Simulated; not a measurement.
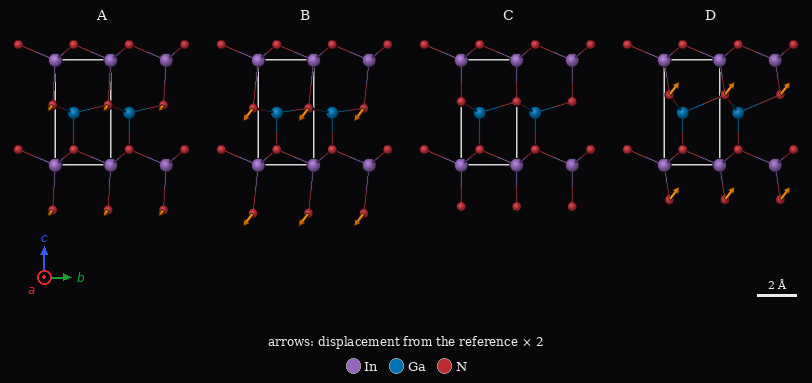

A scan of solid InGaN$_{2}$ (P3m1): an N atom (one in each cell of 4 atoms) is moved towards the nearest copy of atom 3 (N) at 3.171 Å, all else fixed. The picture is a ball-and-stick view of the cell of the calculation, repeated 2 × 2 × 1 with one cell outlined, seen along the a axis. Orange arrows: displacements from the reference.

Method: DFT PBEsol, scalar-relativistic, plane waves, PAW. Settings: plane-wave cutoff 420 eV; k-point mesh 12 × 12 × 6; occupations gaussian; smearing width 0.03 eV; no spin polarisation. Energies (free energies at the smearing named) are counted from the relaxed crystal.

> Rank the frames from lowest to highest energy.

Lowest first: C (the displacement 0.00 Å, 0 meV/cell), A (the displacement 0.225 Å, 314 meV/cell), D (the displacement −0.45 Å, 1317 meV/cell), B (the displacement 0.45 Å, 1389 meV/cell). Over the whole scan: the lowest computed point lies at the displacement 0.00 Å (0 meV/cell). A fit over the points gives a curvature at zero of about 12 eV/Å². The well is nearly symmetric. At the highest point the shortest interatomic distance is 1.68 Å, against 1.92 Å in the reference. The distortion takes the space group from P3m1 to Cm.

Timing: 10 of the runs behind this (PBEsol single point; inputs of 4 atoms) needed 9.1 to 23 s of wall time each (median 17 s), on one thread of Intel Xeon 6975P-C (Granite Rapids). Launch command: `dft run input.yaml --threads 1 --pin off --max-ram 2560MiB --backend cpu --events-out ev --progress --plain --runs-dir out`. The hosts were shared with other jobs. The program was a development build.
